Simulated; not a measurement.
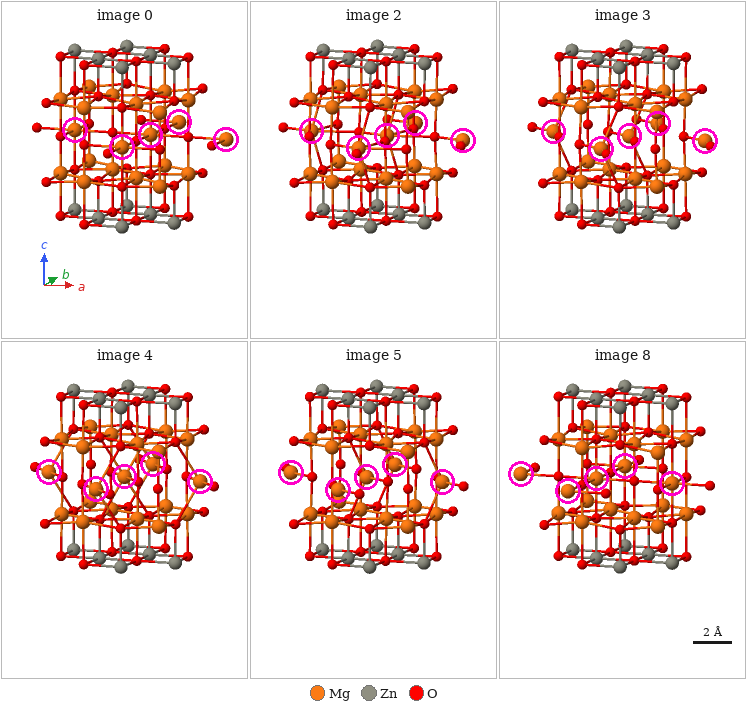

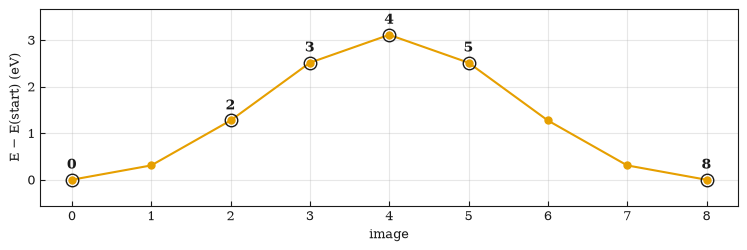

A search for the minimum-energy path of a defect cell of composition Mg5Zn2O8 (cell charge −2) with a Mg vacancy (15 atoms in the cell) by the nudged elastic band. Images are numbered from 0 (start) to 8 (end). A ball-and-stick model of the atoms within 5.7 Å of the middle of the path, seen slightly off an axis. The moving atom is ringed, with any periodic copies. Bonds to atoms that aren't drawn are left out.

The calculation used DFT PBE, scalar-relativistic, plane waves, PAW. Set-up: plane-wave cutoff 420 eV; k-point mesh 6 × 6 × 4; Gaussian smearing 0.05 eV; 7 movable images; no climbing image; force threshold 0.05 eV/Å; iteration limit 5.

Question: Read off the barrier and say what moves.

Answer: The two ends have the same energy, and the highest point, image 4, lies 3.11 eV above the start. It is a vacancy jump: a nearby atom moves into the empty site and leaves its own site empty. A Mg atom travels furthest, 3.02 Å from end to end, along [−1 −1 0], on a straight line. At the highest image its nearest neighbour (O) is 1.76 Å away, against 2.12 Å at the start, and the surrounding atoms stand up to 0.25 Å off the mean of their end positions. The band converged in 5 iterations. The largest component of the band force went from 12 to 0.045 eV/Å. No image climbed, so unless symmetry puts the highest image on the saddle point, the true maximum along this path can be higher.

Limits of the set-up: the periodic images lie only 4.3 Å apart, so the values are limited by the cell's size; the cell is charged, on a uniform background, and energies carry no finite-size correction.

The run took 14 min on 4 threads of Arm Neoverse V2 (shared host), peak memory 3.9 GiB.
